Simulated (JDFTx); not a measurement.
**Run report: MoS₂, band-structure run**

System: MoS₂ (P-3m1, 3 atoms in the cell).
Method: Kohn-Sham DFT of a periodic cell, BLYP, PseudoDojo-SR-PBE-0.5-standard, no spin polarisation (JDFTx 1.7.0 (patched build)).

The structure derives from a Materials Project entry.

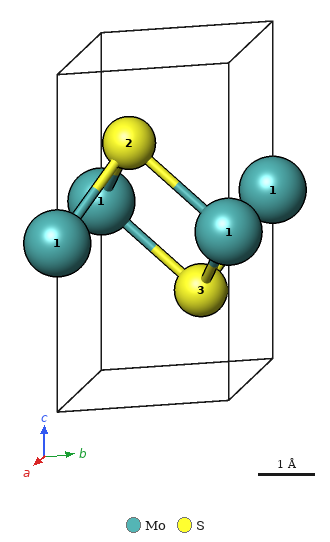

Figure 1. The structure (ball-and-stick view of the cell of the calculation, seen slightly off an axis; atoms are numbered from 1 in the order of the input). Near neighbours in the crystal (not all of them lie inside the picture): Mo has 6 S at 2.42 Å; S has 3 Mo at 2.42 Å.

**Summary**

| quantity | value |
| --- | --- |
| outcome | converged |
| space group (tolerance 0.01 Å) | P-3m1 (164) |
| electrons treated | 26 |
| Fermi energy of the self-consistent step | 10.631 eV |
| gap on the band path | 0.00 eV |
| hardware | 1 thread of Arm Neoverse V2, 24 GiB of memory available, shared host |
| wall time | 52 s |
| peak memory | 0.15 GiB |

**Input file**
```
lattice \
    6.0990240984    -3.0495120492     0.0000000000 \
    0.0000000000     5.2819098074     0.0000000000 \
    0.0000000000     0.0000000000    11.9288459328
coords-type Lattice
ion Mo     0.0000000000     0.0000000000     0.5000000000 1
ion S      0.6666666667     0.3333333333     0.7446806800 1
ion S      0.3333333333     0.6666666667     0.2553193200 1

ion-species pseudo/Mo.upf
ion-species pseudo/S.upf
elec-cutoff 40 320
elec-ex-corr gga-x-b88 gga-c-lyp
elec-smearing Fermi 0.0018374661
elec-n-bands 19
electronic-minimize nIterations 30 energyDiffThreshold 1e-06
davidson-band-ratio 1.3
forces-output-coords Cartesian
include path.kpoints
symmetries none
fix-electron-density run.$VAR

dump-name bands.$VAR
dump End Ecomponents EigStats BandEigs Kpoints Forces
```

**File path.kpoints**
```
kpoint +0.0000000000 +0.0000000000 +0.0000000000 0.020000000000
kpoint +0.0833333333 +0.0000000000 +0.0000000000 0.020000000000
kpoint +0.1666666667 +0.0000000000 +0.0000000000 0.020000000000
kpoint +0.2500000000 +0.0000000000 +0.0000000000 0.020000000000
kpoint +0.3333333333 +0.0000000000 +0.0000000000 0.020000000000
kpoint +0.4166666667 +0.0000000000 +0.0000000000 0.020000000000
kpoint +0.5000000000 +0.0000000000 +0.0000000000 0.020000000000
kpoint +0.4444444444 +0.1111111111 +0.0000000000 0.020000000000
kpoint +0.3888888889 +0.2222222222 +0.0000000000 0.020000000000
kpoint +0.3333333333 +0.3333333333 +0.0000000000 0.020000000000
kpoint +0.2916666667 +0.2916666667 +0.0000000000 0.020000000000
kpoint +0.2500000000 +0.2500000000 +0.0000000000 0.020000000000
kpoint +0.2083333333 +0.2083333333 +0.0000000000 0.020000000000
kpoint +0.1666666667 +0.1666666667 +0.0000000000 0.020000000000
kpoint +0.1250000000 +0.1250000000 +0.0000000000 0.020000000000
kpoint +0.0833333333 +0.0833333333 +0.0000000000 0.020000000000
kpoint +0.0416666667 +0.0416666667 +0.0000000000 0.020000000000
kpoint +0.0000000000 +0.0000000000 +0.0000000000 0.020000000000
kpoint +0.0000000000 +0.0000000000 +0.1666666667 0.020000000000
kpoint +0.0000000000 +0.0000000000 +0.3333333333 0.020000000000
kpoint +0.0000000000 +0.0000000000 +0.5000000000 0.020000000000
kpoint +0.0714285714 +0.0000000000 +0.5000000000 0.020000000000
kpoint +0.1428571429 +0.0000000000 +0.5000000000 0.020000000000
kpoint +0.2142857143 +0.0000000000 +0.5000000000 0.020000000000
kpoint +0.2857142857 +0.0000000000 +0.5000000000 0.020000000000
kpoint +0.3571428571 +0.0000000000 +0.5000000000 0.020000000000
kpoint +0.4285714286 +0.0000000000 +0.5000000000 0.020000000000
kpoint +0.5000000000 +0.0000000000 +0.5000000000 0.020000000000
kpoint +0.4583333333 +0.0833333333 +0.5000000000 0.020000000000
kpoint +0.4166666667 +0.1666666667 +0.5000000000 0.020000000000
kpoint +0.3750000000 +0.2500000000 +0.5000000000 0.020000000000
kpoint +0.3333333333 +0.3333333333 +0.5000000000 0.020000000000
kpoint +0.3000000000 +0.3000000000 +0.5000000000 0.020000000000
kpoint +0.2666666667 +0.2666666667 +0.5000000000 0.020000000000
kpoint +0.2333333333 +0.2333333333 +0.5000000000 0.020000000000
kpoint +0.2000000000 +0.2000000000 +0.5000000000 0.020000000000
kpoint +0.1666666667 +0.1666666667 +0.5000000000 0.020000000000
kpoint +0.1333333333 +0.1333333333 +0.5000000000 0.020000000000
kpoint +0.1000000000 +0.1000000000 +0.5000000000 0.020000000000
kpoint +0.0666666667 +0.0666666667 +0.5000000000 0.020000000000
kpoint +0.0333333333 +0.0333333333 +0.5000000000 0.020000000000
kpoint +0.0000000000 +0.0000000000 +0.5000000000 0.020000000000
kpoint +0.5000000000 +0.0000000000 +0.5000000000 0.020000000000
kpoint +0.5000000000 +0.0000000000 +0.3333333333 0.020000000000
kpoint +0.5000000000 +0.0000000000 +0.1666666667 0.020000000000
kpoint +0.5000000000 +0.0000000000 +0.0000000000 0.020000000000
kpoint +0.3333333333 +0.3333333333 +0.0000000000 0.020000000000
kpoint +0.3333333333 +0.3333333333 +0.1666666667 0.020000000000
kpoint +0.3333333333 +0.3333333333 +0.3333333333 0.020000000000
kpoint +0.3333333333 +0.3333333333 +0.5000000000 0.020000000000
```

Launched with:
```bash
jdftx -c 1 -i bands.in -o bands.out
```

**What the program printed**
```
*************** JDFTx 1.7.0 (patched build) ***************

Input parsed successfully to the following command list (including defaults):
[... the input with its defaults ...]

---------- Initializing the Grid ----------
R =
[      6.09902     -3.04951            0  ]
[            0      5.28191            0  ]
[            0            0      11.9288  ]
unit cell volume = 384.282
G =
[     1.0302   0.594783         -0  ]
[          0    1.18957          0  ]
[          0         -0   0.526722  ]
Minimum fftbox size, Smin = [  52  52  100  ]
Chosen fftbox size, S = [  54  54  100  ]

---------- Initializing tighter grid for wavefunction operations ----------
R =
[      6.09902     -3.04951            0  ]
[            0      5.28191            0  ]
[            0            0      11.9288  ]
unit cell volume = 384.282
G =
[     1.0302   0.594783         -0  ]
[          0    1.18957          0  ]
[          0         -0   0.526722  ]
Minimum fftbox size, Smin = [  36  36  68  ]
Chosen fftbox size, S = [  36  36  70  ]

---------- Exchange Correlation functional ----------
Initialized LibXC exchange functional 'Becke 88'
Initialized LibXC correlation functional 'Lee, Yang & Parr'

---------- Setting up pseudopotentials ----------
Width of ionic core gaussian charges (only for fluid interactions / plotting) set to 0

Reading pseudopotential file 'pseudo/Mo.upf':
  'Mo' pseudopotential, 'PBE' functional
  Generated using ONCVPSP code by D. R. Hamann
  14 valence electrons, 4 orbitals, 6 projectors, 1001 radial grid points, with lMax = 2
    4S    l: 0   occupation:  2.0   eigenvalue: -2.364714
    4P    l: 1   occupation:  6.0   eigenvalue: -1.414320
    4D    l: 2   occupation:  5.0   eigenvalue: -0.137921
    5S    l: 0   occupation:  1.0   eigenvalue: -0.150182
  Core radius for overlap checks: 1.35 bohrs.

Reading pseudopotential file 'pseudo/S.upf':
  'S' pseudopotential, 'PBE' functional
  Generated using ONCVPSP code by D. R. Hamann
  6 valence electrons, 2 orbitals, 6 projectors, 1001 radial grid points, with lMax = 2
    3S    l: 0   occupation:  2.0   eigenvalue: -0.634163
    3P    l: 1   occupation:  4.0   eigenvalue: -0.257567
  Core radius for overlap checks: 1.43 bohrs.

Initialized 2 species with 3 total atoms.

Folded 50 k-points by 1x1x1 to 50 k-points.

---------- Setting up k-points, bands, fillings ----------
No reducable k-points.
Computing the number of bands and number of electrons
Calculating initial fillings.
nElectrons:  26.000000   nBands: 19   nStates: 50

----- Setting up reduced wavefunction bases (one per k-point) -----
average nbasis = 4642.620 , ideal nbasis = 4643.375

---------- Setting up ewald sum ----------
Optimum gaussian width for ewald sums = 2.415126 bohr.
Real space sum over 1183 unit cells with max indices [  6  6  3  ]
Reciprocal space sum over 2299 terms with max indices [  5  5  9  ]

---------- Allocating electronic variables ----------
Reading n from file 'run.n' ... done
Initializing wave functions:  linear combination of atomic orbitals
Note: number of bands (19) exceeds available atomic orbitals (18)

----------- Band structure minimization -------------
Minimization will be done independently for each quantum number.

---- Minimization of quantum number:     0  [ +0.0000000 +0.0000000 +0.0000000 ]  0.040000000 ----
BandDavidson: Iter:   0  Eband: +0.028571976133547
BandDavidson: Iter:   1  Eband: +0.008989873761334  dEband: -1.958210e-02
BandDavidson: Iter:   2  Eband: +0.006093669563887  dEband: -2.896204e-03
BandDavidson: Iter:   3  Eband: +0.005542861066176  dEband: -5.508085e-04
[... 841 lines of inner loops ...]
BandDavidson: Iter:  11  Eband: +0.005540918690292  dEband: -1.198254e-06
BandDavidson: Iter:  12  Eband: +0.005540223737478  dEband: -6.949528e-07
BandDavidson: Converged (dEband<1.000000e-06)
	FillingsUpdate:  mu: +0.385413079  nElectrons: 26.000000
WARNING: these k-points are no uniform mesh, so that mu and the fillings of partly filled bands are only those of these points: take mu from the calculation that made the density or potential.

Dumping 'bands.eigStats' ...
	eMin: -1.881360 at state 18 ( [ +0.000000 +0.000000 +0.166667 ] spin 0 )
	HOMO: +0.385146 at state 40 ( [ +0.033333 +0.033333 +0.500000 ] spin 0 )
	mu  : +0.385413
	LUMO: +0.385878 at state 34 ( [ +0.233333 +0.233333 +0.500000 ] spin 0 )
	eMax: +0.731847 at state 46 ( [ +0.333333 +0.333333 +0.000000 ] spin 0 )
	HOMO-LUMO gap: +0.000731
	Optical gap  : +0.009905 at state 35 ( [ +0.200000 +0.200000 +0.500000 ] spin 0 )
Done!
```
